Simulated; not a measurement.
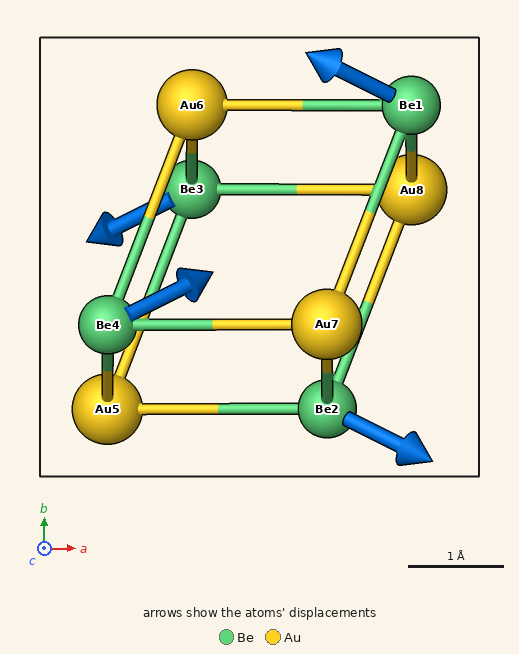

One vibrational mode of solid BeAu at the zone centre. The blue arrows are the displacements of the atoms (eigenvector over the root of the mass), of arbitrary overall length and sign. A ball-and-stick model of the cell of the calculation, seen along the c axis.

The calculation used DFT LDA, scalar-relativistic, plane waves, PAW. (plane-wave cutoff 420 eV; k-point mesh 8 × 8 × 8; occupations fermi dirac; smearing width 0.15 eV; no spin polarisation)

The frequencies depend somewhat on the k-mesh and the smearing.

What mode is this, and where does it lie in the spectrum?

This is the E mode (doubly degenerate; one member of the set is drawn) at 303 cm⁻¹, optical level 6 of 9, counted from below, Raman-active by symmetry. The Au atoms hardly move; atoms of one kind move against one another, with no net shift of their sublattice; the kinetic energy is shared as Be 99 %, Au 1 %.

Time and hardware: the LDA phonon run behind this took 7.1 min (wall time) on 2 threads of Intel Xeon at 2.5 GHz (Skylake/Cascade Lake), with a peak memory of 3.5 GiB. The host was shared, and the program was a development build.
